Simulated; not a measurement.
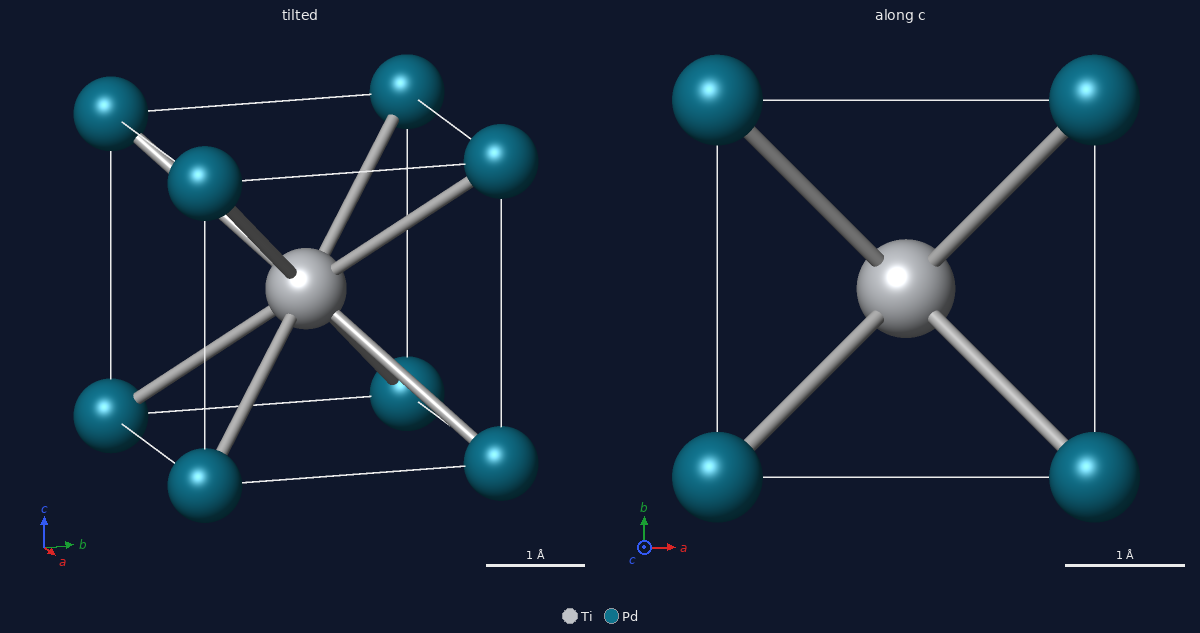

The crystal in a ball-and-stick representation, seen slightly off an axis and along the c axis. The wireframe shows the conventional unit cell.

TiPd, caesium chloride (CsCl, B2) type, space group Pm-3m (No. 221), a = 3.176 Å, b = 3.176 Å, c = 3.176 Å, α = 90.00°, β = 90.00°, γ = 90.00°. Its origin is a structure as deposited in the Crystallography Open Database. Earlier steps of the study may have refined or changed the cell and positions. A calculation with the program used it as input.

This one geometry was computed with an electronic-structure code (DFT, plane waves, PAW) at four levels of theory: LDA, PBE, PBE with spin-orbit coupling and r2SCAN.

Question: Which level gives the highest pressure at this volume, and what does that say about its equilibrium volume?

Answer: Highest: PBE (0.0 GPa) and PBE with spin-orbit coupling (0.0 GPa), which points to the largest equilibrium volume. Lowest, with the smallest volume: LDA (-11.1 GPa). Levels within 0.5 GPa of each other can't be told apart.

Question: How does the band gap change with the level of theory?

Answer: All levels give a metal.

Question: Collect the results in a table.

Answer:
| level | cutoff (eV) | k-mesh of the run's cell | gap (eV) | pressure (GPa) |
| --- | --- | --- | --- | --- |
| LDA | 420 | 14×14×14 | metal | -11.1 |
| PBE | 420 | 14×14×14 | metal | 0.0 |
| PBE with spin-orbit coupling | 420 | 14×14×14 | metal | 0.0 |
| r2SCAN | 500 | 14×14×14 | metal | -3.1 |

Gaps are taken on the k-mesh, the band path or extra points of each run.

Wall-clock times with 2 atoms in the input: LDA single point, 15 s; r2SCAN single point, 21 s; PBE single point, 22 s; PBE single point with spin-orbit coupling, 24 s. They ran on one thread of Arm Neoverse V1 or Intel Xeon Platinum 8488C (Sapphire Rapids). Launch command: `dft run input.yaml --threads 1 --pin off --max-ram 2560MiB --backend cpu --events-out ev --progress --plain --runs-dir out`. This isn't a like-for-like benchmark. The hosts were shared with other jobs. The program was a development build.
